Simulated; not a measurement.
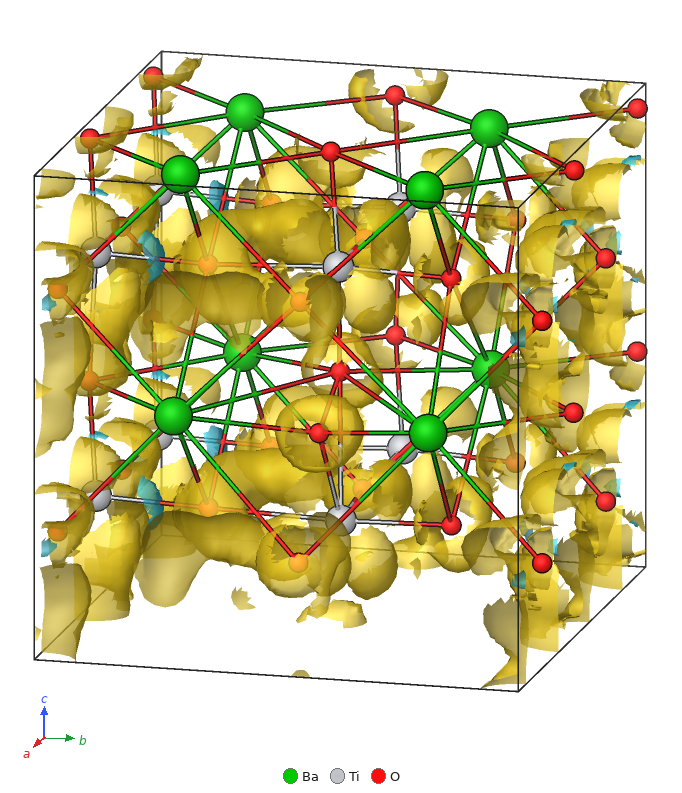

Figure 1: Interstitial O in BaTiO3 (40-site supercell, charge −1 at the neutral defect's positions). Change of density from the neutral defect, for each electron added, positive where density is gained: yellow surfaces at +0.003 and cyan ones at −0.003 1/Å³, in the supercell (defect at the centre) seen slightly off an axis (the regions close to the nuclei are left out). Cores are masked to 1.0 Å (Ba), 1.0 Å (Ti) and 0.6 Å (O).

Host space group Amm2; k mesh 2×2×2, Gaussian smearing of 0.05 eV; spin-polarised; the charge is compensated by a uniform background, with no correction for the cell's size. The O atom has relaxed 1.5 Å away from where it was put; distances are from its end position. Periodic copies of the defect are only 8.0 Å apart, so its states may overlap. The defect started at one place with small seeded moments; other sites and spin states weren't tried.

Method: DFT PBE, scalar-relativistic, plane waves, PAW.

The plotted fields are those of the smooth pseudo-waves, so they aren't physical inside the PAW spheres.

Does the defect hold the charge?

Answer. The map is the change of the whole density, so it holds the host's screening as well as the carrier: under 10 % of it stands above the even share that like atoms far from the site hold, and under 10 % lies on the two atoms within 1.7 Å of the site, out of 41. Shares are sums over atomic cells sized by the Bader volumes. Neither charge state keeps a moment in this calculation; in the one with an odd electron count both spins share partly filled bands, which isn't shown to be the ground state. The charged cell has no gap at its Fermi level and the moment changes by less than the charge: the charge is exchanged largely with partly filled bands or levels, so in this small cell it isn't a clean charge state of the defect, whatever the isolated defect does.

Run times: 3.1 min (charged defect), 9.2 s (perfect supercell) and 3.1 min (neutral defect), on 4 threads of Intel(R) Xeon(R) Platinum 8488C (Sapphire Rapids) (shared host).
